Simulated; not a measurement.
P

```yaml
crystal:
  lattice:
    - [0.00000, 2.43463, 0.00000]
    - [-0.03961, 0.00000, 19.17179]
    - [2.43474, 0.00000, 0.00524]
  atoms:
    - { symbol: P, position: [0.50000, 0.18750, 0.00000] }
    - { symbol: P, position: [0.00000, 0.68750, 0.00000] }
    - { symbol: P, position: [0.50000, 0.93750, 0.00000] }
    - { symbol: P, position: [0.00000, 0.43750, 0.00000] }
    - { symbol: P, position: [0.50000, 0.81250, 0.00000] }
    - { symbol: P, position: [0.00000, 0.31250, 0.00000] }
    - { symbol: P, position: [0.50000, 0.06250, 0.00000] }
    - { symbol: P, position: [0.00000, 0.56250, 0.00000] }
```

Space group Cmmm; a cell that goes back to a database of computed crystals (as listed there, or changed since), not necessarily the ambient phase; not relaxed (largest force 0.5 eV/Å).

These are results of an electronic-structure code, DFT PBEsol, scalar-relativistic, plane waves, PAW, not measurements.

The density is the valence pseudo-density of a PAW calculation; it isn't the true density close to the nuclei.

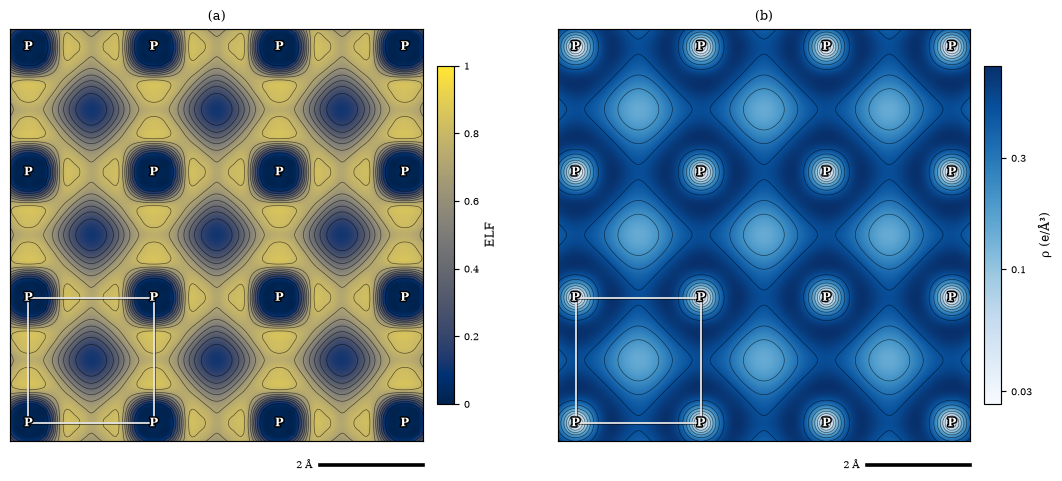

Figure 1. (a) ELF; (b) valence charge density (pseudo) on the (010) plane of the conventional cell.

### What do the fields say about this system?

The section cuts through P sites.
Between the atoms the lowest density in this plane is 0.15 e/Å³.

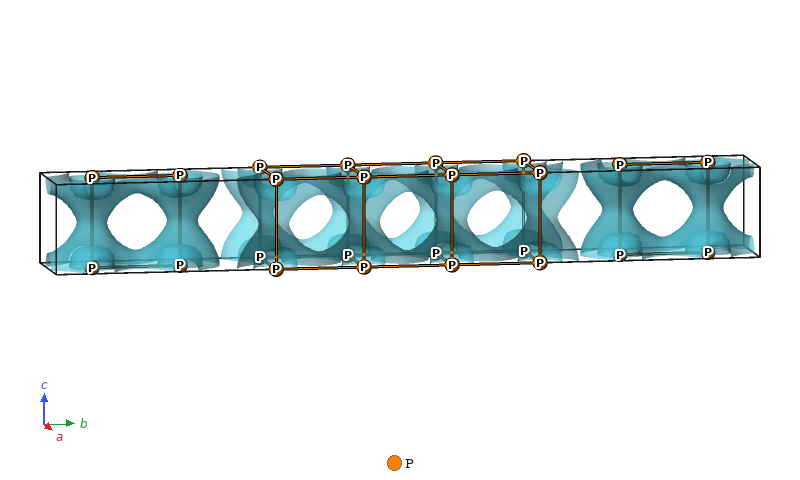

Figure 2. Isosurface of the ELF at 0.65 (cyan), seen slightly off an axis. Only the valence region is drawn (cores and ρ < 0.01 e/Å³ removed). Sticks mark near contacts.

### What do the ELF domains correspond to?

The ELF exceeds this value in sheets that run through the cell in two directions, counted in one cell of 8 atoms. Regions shared between cells count once. There are no localised bonds or lone pairs at this value. Along the contacts the grid gives the following. P–P (2.40 Å): the ELF peaks at about 0.85 between the atoms.

### Does the calculation give a band gap?

It is gapless in this calculation (a metal or semimetal).

Timing: the PBEsol single point behind this (4 atoms in its input) took 63 s on 2 threads of Intel Xeon Platinum 8259CL (Skylake/Cascade Lake), with a peak memory of 1.4 GiB. The command was `dft run input.yaml --threads 2 --pin off --max-ram 5120MiB --backend cpu --events-out ev --progress --plain --runs-dir out`. The host was shared with other jobs. The program was a development build.
